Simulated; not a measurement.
# Cu: a failed or faulty run and its cure

System: Cu (I4/mmm, 1 atom in the cell).
Method of run A: DFT, PBE, plane waves, PAW, Ueff = 4 eV on Cu f.

The structure derives from an entry of the Crystallography Open Database. Text and figures count atoms from 1; the logs count them from 0 in places.

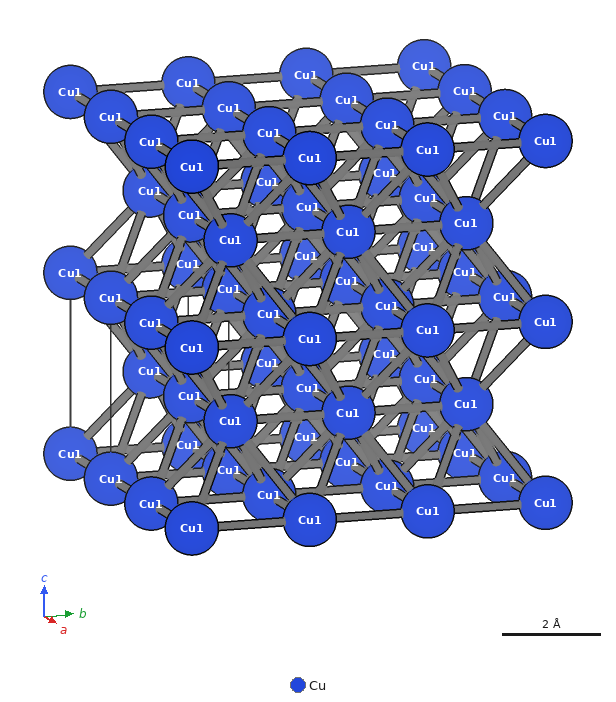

Fig. 1: The structure (ball-and-stick view of the cell 2 times as large as that of the calculation, set on its symmetry axes, repeated 3 × 3 × 2, seen slightly off an axis; atoms are numbered from 1 in the order of the input). An atom can appear more than once, as a periodic image. Near neighbours in the periodic cell (some may lie outside the picture): Cu has 12 Cu at 2.57 to 2.63 Å.

**The input, run A**
```yaml
crystal:
  lattice:
    - [0.0, 1.8148741282, 1.9056178346]
    - [1.8148741282, 0.0, 1.9056178346]
    - [1.8148741282, 1.8148741282, 0.0]
  atoms:
    - { symbol: Cu, position: [0.0, 0.0, 0.0] }
basis:
  ecutwfc: 420
kpoints:
  mp_grid: { grid: [28, 28, 28] }
hamiltonian:
  xc: pbe
  hubbard: { sites: [{ species: Cu, l: f, u_eff: 4.0 }] }
scf:
  occupations: { method: gaussian, width: 0.15 }
  max_iter: 80
output:
  forces: true
  eigenvalues: true
  stress: true
```

Launched with:
```bash
dft run input.yaml --threads 2 --pin off --max-ram 5120MiB --backend cpu --events-out ev --progress --plain --runs-dir out
```

Hardware: 2 threads of Arm Neoverse V2, 24 GiB of memory available, shared host.

**Output (run A)**
```
Error: inconsistent input (hamiltonian.hubbard.sites[].l, hamiltonian.hubbard.sites[].shell): the file of Cu doesn't list 4f, and it can't be added: PBE doesn't bind the shell 4f of the free atom, whose level lies at +1.10 eV. Type an atom or ion with it (hamiltonian.pseudopotentials.projection_atoms), take another file or name another shell
```

Question: What went wrong, and how is the input to be mended?

Answer: The input was spoiled on purpose: a U on a shell that isn't there (`hamiltonian.hubbard`). The program refused the input: “inconsistent input (hamiltonian.hubbard.sites[].l, hamiltonian.hubbard.sites[].shell): the file of Cu doesn't list 4f, and it can't be added: PBE doesn't bind the shell 4f of the free atom, whose level lies at +1.10 eV …”

A run of the same system that converges differs from this input as follows (lines with − go, lines with + come):
```diff
-  hubbard: { sites: [{ species: Cu, l: f, u_eff: 4.0 }] }
-  max_iter: 80
```

**Output, shortened to warnings, some set-up lines, iterations and results (run B)**
```
Basis set: ecut = 420 eV, 267 PW (Γ), exchange–correlation on 36×36×36 points (8 copies of the dense FFT grid, shifted against one another)
Symmetry: 16 space group operations
k-points: 1639 of 21952
Initial density: superposition of atomic densities (neutral atoms: chi_scale 0, normalization atom), corrected by the library's trained network
[...]
SCF iter   1: F=—  HF=-6625.160668 eV  |F-HF|=—  |Δ(HF+E_count)|=         —  Δρ=6.86e-4  dr2=1.24e-5  ethr=1.77e-3  ⟨swp⟩=5.0  Hψ=112475  notcnv=0
SCF iter   2: F=—  HF=-6625.160782 eV  |F-HF|=—  |Δ(HF+E_count)|=   1.13e-4  Δρ=3.64e-4  dr2=4.04e-6  ethr=6.52e-8  ⟨swp⟩=3.1  Hψ=60132  notcnv=0
SCF iter   3: F=—  HF=-6625.160791 eV  |F-HF|=—  |Δ(HF+E_count)|=   9.18e-6  Δρ=1.62e-4  dr2=6.04e-7  ethr=2.13e-8  ⟨swp⟩=2.0  Hψ=31058  notcnv=0
SCF iter   4: F=-6625.160794 eV  HF=-6625.160794 eV  |F-HF|=8.98e-9  |Δ(HF+E_count)|=   2.82e-6  Δρ=1.12e-5  dr2=3.21e-9  ethr=3.18e-9  ⟨swp⟩=2.0  Hψ=30296  notcnv=0
SCF iter   5: F=-6625.160794 eV  HF=-6625.160794 eV  |F-HF|=5.60e-10  |Δ(HF+E_count)|=   1.21e-8  Δρ=2.15e-6  dr2=1.15e-10  ethr=1.69e-11  ⟨swp⟩=2.0  Hψ=31867  notcnv=0
SCF iter   6: F=-6625.160794 eV  HF=-6625.160794 eV  |F-HF|=9.09e-13  |Δ(HF+E_count)|=  4.82e-11  Δρ=9.81e-8  dr2=2.86e-13  ethr=1.00e-12  ⟨swp⟩=1.9  Hψ=74898  notcnv=0
SCF 1 converged in 6 iterations: F = -6625.160794 eV  dr2 = 2.86e-13
SCF converged after 6 iterations
Free energy (F): -6625.160794 eV
Harris-Foulkes:  -6625.160794 eV  (|F-HF|=9.09e-13)
Internal energy: -6625.157331 eV  (E = F + TS)
E sigma→0 (E₀):  -6625.159063 eV
Entropy (-TS):   -0.003462 eV (-3.462 meV/atom)
Fermi energy:    15.514283 eV
--- Per-component energies (eV) ---
  E_band       = -380.501919
  E_kinetic    = 299.220495
  E_local      = -4162.486587  (includes V_loc(G=0)·N_el)
  E_nonlocal   = 390.567130
  E_hartree    = 1830.202439
  E_xc         = -89.053425
  E_vxc        = -114.883847  (∫ρ·V_xc dr)
  E_paw        = -1663.665421  (= ΣΔE_a)
  E_vpaw       = -453.324282  (= ΣTr[D̂ρ^β])
  E_aug_tail   = 0.000282  (compensation charges beyond the density's cutoff)
  E_ewald      = -3229.942245
  E_smearing   = -0.003462  (= −TS)
  E_closure    = -0.000000  (closes the sum)
  Σ components = -6625.160794   (vs F -6625.160794, Δ=0.00e0)
--- Forces (eV/Å), atoms counted from 1 ---
  atom   1  Cu     0.00000000     0.00000000     0.00000000
  max |Σ_I F_I| component: 9.24e-33 eV/Å
--- Stress (GPa, compression-positive) ---
       -5.046316       0.000000       0.000000
        0.000000      -5.046316       0.000000
        0.000000       0.000000      -7.938607
  P = ⅓ Tr σ = -6.0104 GPa (-60.104 kbar)
```

**The two runs side by side**

| quantity | run A | run B |
| --- | --- | --- |
| outcome | refused | converged |
| free energy per atom (eV) | – | −6625.1608 |
| gap on the mesh (eV) | – | 0.00 |
| pressure (GPa) | – | −6.01 |
| volume per atom (Å³) | – | 12.55 |
| largest force (eV/Å) | – | 0.000 |
| SCF iterations | – | 6 |
| irreducible k-points | – | 1639 |
| plane waves at Γ | – | 267 |

Notes on run B: The cell is under a tension of 6.0 GPa at this level, so it is not at its equilibrium volume.
